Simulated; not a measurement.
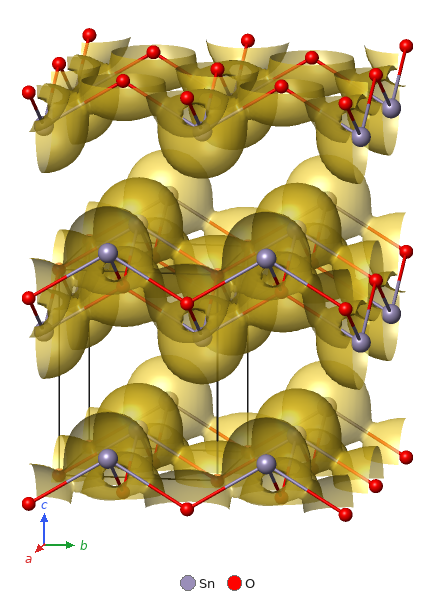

The picture shows: SnO. Isosurface of the valence electron density at 0.4 e/Å³ (yellow), seen slightly off an axis. Sticks mark near contacts.

Space group P4/nmm; a cell that goes back to a database of computed crystals (as listed there, or changed since), not necessarily the ambient phase.

Level of theory: DFT r2SCAN, scalar-relativistic, plane waves, PAW.

Question: How is the density connected at this value?

Answer: At this value the density is joined into sheets; it holds about 80 % of the electrons treated as valence (semicore included). It bridges the sampled Sn–O (2.22 Å) contacts, where the density stays above the isovalue. On the grid the lowest density along these lines, outside the cores, is 0.47 e/Å³ (Sn–O, 2.22 Å).

Question: Metal or insulator at this level of theory?

Answer: It is gapped, with a Kohn–Sham gap of 0.36 eV on the k-point mesh (the band edges may lie off the mesh, which would make the gap smaller).

Cost: a run of the r2SCAN cell relaxation behind this (4 atoms in its input) took 2.1 min of wall time on one thread of Intel Xeon Platinum 8375C (Ice Lake), with a peak memory of 0.65 GiB. The host was shared, and the program was a development build.
